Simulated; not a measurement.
Consider Ba.

```
Ba
1.0
     4.75980    0.00000   -4.83600
     0.00000   -5.03605    0.00000
    -4.84795    0.00000   -0.08815
Ba
2
Direct
  0.50000 0.50000 0.00000
  0.00000 0.00000 0.00000
```

Space group C2/m; changed on purpose from its base cell (strained and moved within a subgroup).

Theory: DFT PBE, scalar-relativistic, plane waves, PAW.

Predict the valence pseudo-density and electron localisation function between the atoms.

Ba–Ba (4.23 Å): ρ at the midpoint is about 0.04 e/Å³; the ELF is about 0.05 at the midpoint (no localised pair shows between them).
Ba–Ba (4.33 Å): the density is about 0.04 e/Å³ at the midpoint; the ELF is about 0.10 at the midpoint; no localised pair shows between them.

Metal or insulator at this level of theory?

It has no gap at the Fermi level at this level of theory.

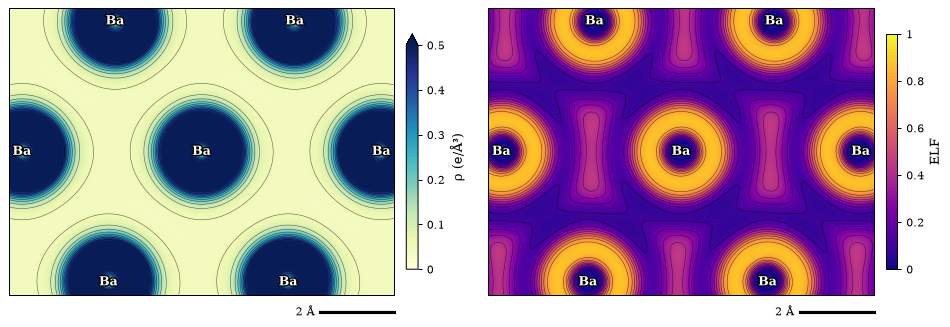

Computed valence pseudo-density and electron localisation function on the (11̄0) plane of the conventional cell, in this order. 

The density is the valence pseudo-density of a PAW calculation; it isn't the true density close to the nuclei.

Time and hardware: the PBE single point behind this needed 14 s on one thread (processor not recorded). The command was `dft run input.yaml --threads 1 --pin off --max-ram 1331MiB --backend cpu --events-out ev --progress --plain --runs-dir out`. The program was a development build.
